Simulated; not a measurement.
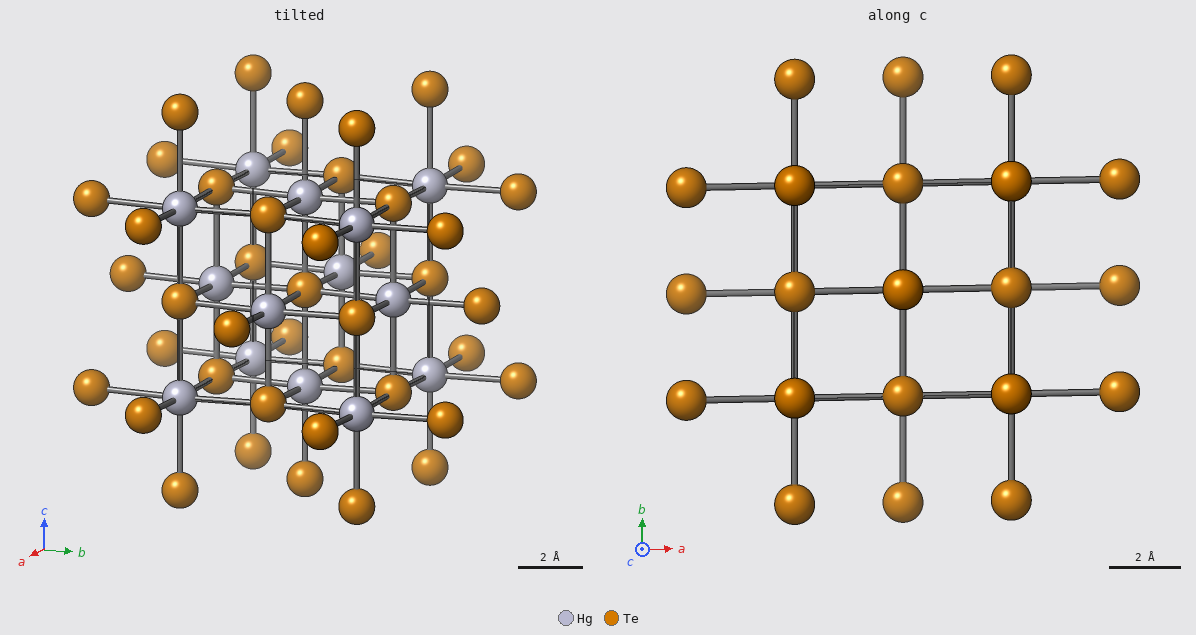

Drawn in the ball-and-stick manner and seen slightly off an axis and along the c axis. The parallelepiped is the drawn cell (a repeat of the simulation cell). Some neighbours outside the box are added.

Cell dimensions are a = 6.124 Å, b = 6.010 Å, c = 6.054 Å, α = 90.00°, β = 90.00°, γ = 88.87°.

Connected in the drawing: Hg–Te up to 3.51 Å (cut-off distances).

The composition is HgTe.

How many neighbours does Hg have, and of what kind?

Six Te in an octahedral arrangement at about 3.0 to 3.1 Å.

Which atoms are bonded to Te?

Six Hg in an octahedral arrangement at about 3.0 to 3.1 Å.

How far does the bonding extend?

The bonds build a three-dimensional framework.

From which higher-symmetry structure does this one deviate slightly?

Strictly the space group is C2 (No. 5, within 0.01 Å). It is a distorted form of a face-centred cubic structure, space group Fm-3m (No. 225) within 0.25 Å: rock salt (NaCl type).

Source of the structure: a structure listed in the Materials Project. The cell was then strained or its atoms displaced on purpose. A calculation with the program used it as input.

Run time: the PBEsol single point behind this (2 atoms in its input) took 73 s (wall time) on one thread (processor not recorded). The command was `dft run input.yaml --threads 1 --pin off --max-ram 1331MiB --backend cpu --events-out ev --progress --plain --runs-dir out`. The program was a development build.
